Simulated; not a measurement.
Ta2O5 (space group I4/mmm, No. 139): the geometry relaxed with the program, DFT r2SCAN, scalar-relativistic, plane waves, PAW.

```cif
data_structure
_symmetry_space_group_name_H-M 'P 1'
_symmetry_Int_Tables_number 1
_cell_length_a 5.2471
_cell_length_b 5.2471
_cell_length_c 9.5514
_cell_angle_alpha 90.000
_cell_angle_beta 90.000
_cell_angle_gamma 90.000
_cell_volume 262.97
loop_
_atom_site_label
_atom_site_type_symbol
_atom_site_fract_x
_atom_site_fract_y
_atom_site_fract_z
_atom_site_occupancy
Ta1 Ta 0.00000 0.00000 0.19725 1
Ta2 Ta 0.50000 0.50000 0.30275 1
O1 O 0.00000 0.00000 0.00000 1
O2 O 0.75000 0.25000 0.25000 1
O3 O 0.25000 0.75000 0.25000 1
O4 O 0.75000 0.75000 0.25000 1
O5 O 0.25000 0.25000 0.25000 1
Ta3 Ta 0.50000 0.50000 0.69725 1
Ta4 Ta 0.00000 0.00000 0.80275 1
O6 O 0.50000 0.50000 0.50000 1
O7 O 0.25000 0.75000 0.75000 1
O8 O 0.75000 0.25000 0.75000 1
O9 O 0.25000 0.25000 0.75000 1
O10 O 0.75000 0.75000 0.75000 1
```

Bonds are taken as O–Ta below 2.2 Å; no other contact counts. Simplification: prune 0- and 1-connected atoms, fold 2-connected ones into links.

What net does this leave?

The result is a uninodal 5-connected, three-periodic net: Ta is a 5-connected node. O becomes part of the edges. It is a single net, without interpenetration.

```json
{"node": "Ta", "links": "5", "point symbol": "4⁴·6⁶", "coordination sequence": "5 16 33 58 89"}
```

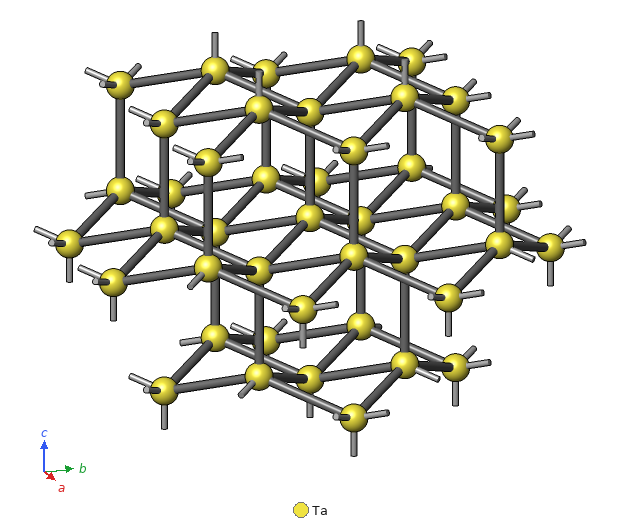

Nodes are coloured by topological kind. Short stubs are edges that leave the cut-out.

Run time: a run of the r2SCAN cell relaxation behind this (7 atoms in its input) needed 26 s (wall time) on 2 threads of AMD EPYC 9R45 (Zen 5). Launch command: `dft run input.yaml --threads 2 --pin off --max-ram 5120MiB --backend cpu --events-out ev --progress --plain --runs-dir out`. The host was shared, so the time is rough. The program was a development build.
